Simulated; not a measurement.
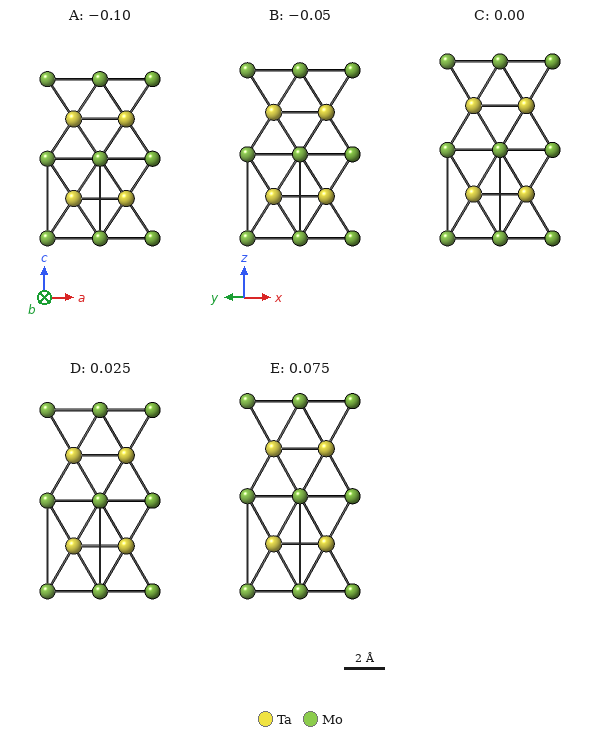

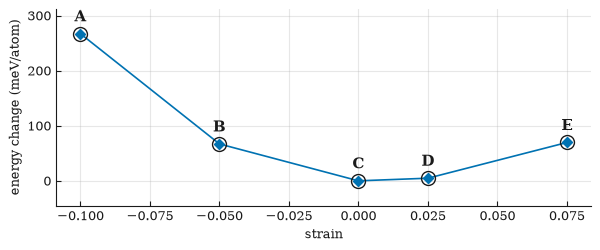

Solid TaMo (Cmmm): the cell is strained along z alone, with the atoms kept at their fractional coordinates. x, y and z are the Cartesian axes of the input. The lettered frames are marked on the plot. Style: ball-and-stick. Shown: the cell of the calculation, repeated 2 × 3 × 2 with one cell outlined, along the b axis.

Computed with an electronic-structure code, DFT PBE, scalar-relativistic, plane waves, PAW. Settings: plane-wave cutoff 420 eV; k-point mesh 18 × 18 × 12; occupations gaussian; smearing width 0.15 eV; no spin polarisation. Energies (free energies at the smearing named) are counted from the cell as listed in its source, which wasn't relaxed.

Read off the main features of the energy profile.

Answer. The lowest computed point lies at the strain 0.00 (0.0 meV/atom). The unrelaxed reference is under a pressure of 2.4 GPa, which tilts the curve. The distortion keeps the space group Cmmm. At the strain −0.10 the cell of the drawing goes c 4.460 → 4.014 Å.

Time and hardware: 5 of the runs behind this (PBE single point; inputs of 2 atoms) took 27 to 43 s of wall time each (median 30 s), on one thread (processor not recorded). The program was a development build.
